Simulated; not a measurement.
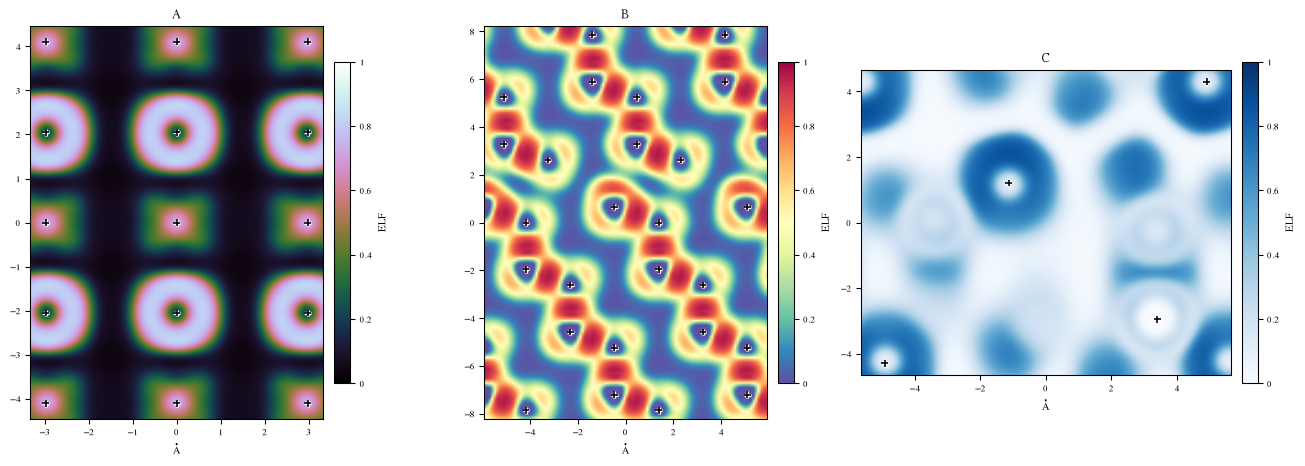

The electron localisation function of 3 systems, each on a plane through atoms (crosses mark nuclei in the plane).

The calculation used an electronic-structure code, DFT r2SCAN, scalar-relativistic, plane waves, PAW.

System 1: NiO, the (100) plane of the conventional cell. Space group I4/mmm; a structure from a database of computed crystals, not necessarily the ambient phase; changed on purpose from its base cell (uniaxial strain along c, a, b and atoms relaxed: -2.0 %); computed pressure about 2 GPa in this cell; spin-polarised.

```yaml
crystal:
  lattice:
    - [2.10561, 2.10561, 0.00000]
    - [-2.10561, 2.10561, 0.00000]
    - [0.00000, 0.00000, 4.10483]
  atoms:
    - { symbol: Ni, position: [0.00000, 0.00000, 0.00000] }
    - { symbol: Ni, position: [0.50000, 0.50000, 0.50000] }
    - { symbol: O, position: [0.50000, 0.50000, 0.00000] }
    - { symbol: O, position: [0.00000, 0.00000, 0.50000] }
```

System 2: InSe, the (110) plane of the calculation cell. Space group R3m.

System 3: BP, the (010) plane of the conventional cell. Space group Cm; not relaxed (largest force 1.0 eV/Å).

```
B P
1.0
     4.53653   -2.26827   -2.26827
     0.00000    2.26827   -2.26827
     6.80480   10.20720   10.20720
B P
12 12
Cartesian
  3.5911 3.5911 3.5911
  5.8594 3.5911 1.3229
  3.5911 1.3228 1.3228
  5.8594 1.3228 -0.9454
  5.8594 5.8594 3.5912
  8.1277 3.5912 3.5912
  8.1277 8.1277 8.1277
  10.3959 8.1277 5.8594
  5.8594 8.1276 5.8594
  8.1276 5.8594 5.8594
  1.3229 1.3229 -0.9454
  3.5911 -0.9454 -0.9454
  4.7253 4.7253 2.4570
  6.9935 2.4570 2.4570
  2.4570 2.4570 2.4570
  4.7253 2.4570 0.1887
  4.7252 6.9935 4.7252
  6.9935 4.7252 4.7252
  6.9935 9.2618 9.2618
  9.2618 9.2618 6.9936
  6.9935 6.9935 6.9935
  9.2618 6.9935 4.7253
  2.4570 0.1887 0.1887
  4.7252 0.1887 -2.0796
```

### Match each panel to its system.

Panel A is system 1, NiO: the plane holds Ni and O. Ni–O (2.05 Å): the ELF peaks at about 0.85 in the valence shell of O, 0.6 Å from its nucleus, and is about 0.15 at the midpoint (no shared electron pair shows on this line). Panel B is system 3, BP: the plane holds B and P. B–P (1.96 Å): the ELF peaks at about 0.95 between the atoms. Panel C is system 2, InSe: the plane holds In and Se.

Wall time of the runs: r2SCAN single point (2 runs, 12 atoms), 29 s to 2.6 min each on 2 threads; r2SCAN cell relaxation (4 atoms), 1.7 min on one thread. They ran on virtual AMD Turin (Zen 5). Launch command of the longest: `dft run input.yaml --threads 2 --pin off --max-ram 5120MiB --backend cpu --events-out ev --progress --plain --runs-dir out`. Each time covers all that its run computed. The hosts were shared, so the times are rough. The program was a development build.
